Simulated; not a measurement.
The input:

```yaml
crystal:
  lattice:
    - [5.007146, 0.0, 0.0]
    - [0.0, 5.007146, 0.0]
    - [0.0, 0.0, 2.876101]
  atoms:
    - { symbol: Ta, position: [0.5, 0.5, 0.0] }
    - { symbol: Ta, position: [0.0, 0.0, 0.5] }
    - { symbol: O, position: [0.785276, 0.785276, 0.0] }
    - { symbol: O, position: [0.214724, 0.214724, 0.0] }
    - { symbol: O, position: [0.285276, 0.714724, 0.5] }
    - { symbol: O, position: [0.714724, 0.285276, 0.5] }
hamiltonian:
  xc: pbesol
  pseudopotentials: { kind: paw }
  hubbard: { sites: [{ species: Ta, l: d, u_eff: 5.0 }] }
kpoints:
  mp_grid: { grid: [6, 6, 9] }
  band_path:
    path:
      - [[0.0, 0.0, 0.0], [0.0, 0.5, 0.0], [0.5, 0.5, 0.0], [0.0, 0.0, 0.0], [0.0, 0.0, 0.5], [0.0, 0.5, 0.5], [0.5, 0.5, 0.5], [0.0, 0.0, 0.5]]
      - [[0.0, 0.5, 0.0], [0.0, 0.5, 0.5]]
      - [[0.5, 0.5, 0.0], [0.5, 0.5, 0.5]]
    npoints: 14
scf:
  occupations: { method: fermi_dirac, width: 0.05 }
  n_extra_bands: 15
output:
  forces: true
  stress: true
  eigenvalues: true
  fatbands: false
```

System: TaO₂, space group P4_2/mnm, 6 atoms in the cell.

Method: PBEsol, Ta d U = 5 eV, built-in PAW, no spin polarisation, no spin-orbit coupling, 6×6×9 k mesh, 420 eV cutoff, Fermi-Dirac smearing of 0.05 eV.

What does the calculation give for the electronic structure? The path is Γ–X–M–Γ–Z–R–A–Z|X–R|M–A.

A metal: 2 bands cross the Fermi level along this path. Bands cross the Fermi level on Γ–Z, X–R and M–A, and not on Γ–X, X–M, M–Γ, Z–R, R–A and A–Z. At Z the nearest levels lie 4.25 eV below and 1.82 eV above the Fermi level.

Spin-orbit coupling is left out, which matters for Ta. The PAW data sets were made with another functional. The cell comes from a database of computed structures, and whether it is the stable form of this composition wasn't checked.

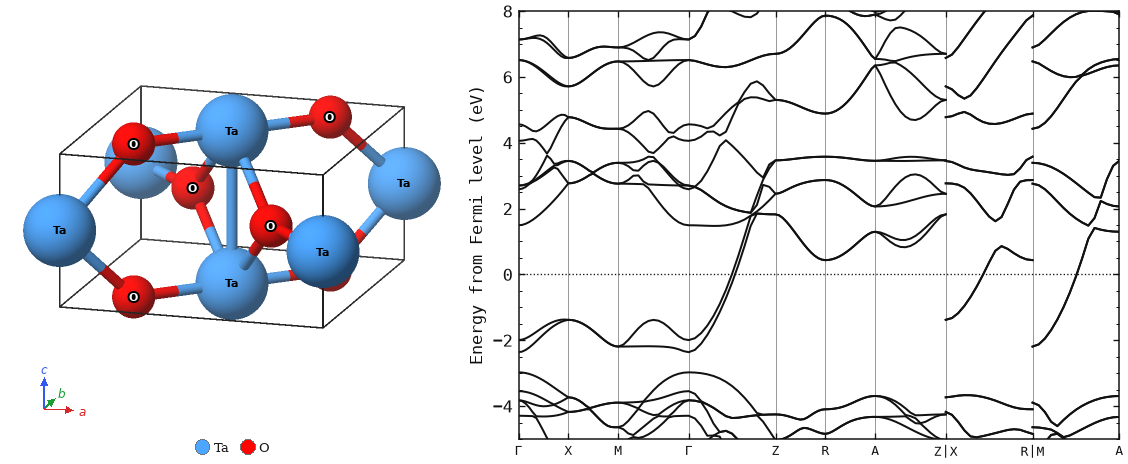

Band structure, beside the structure. Energies are counted from the Fermi level.

Cost: the PBEsol+U band structure behind this (6 atoms in its input) took 11 s (wall time) on 2 threads of Arm Neoverse V1, with a peak memory of 0.55 GiB. Launch command: `dft run input.yaml --threads 2 --pin off --max-ram 5632MiB --backend cpu --events-out ev --progress --plain --runs-dir out`. The host was shared with other jobs. The program was a development build.
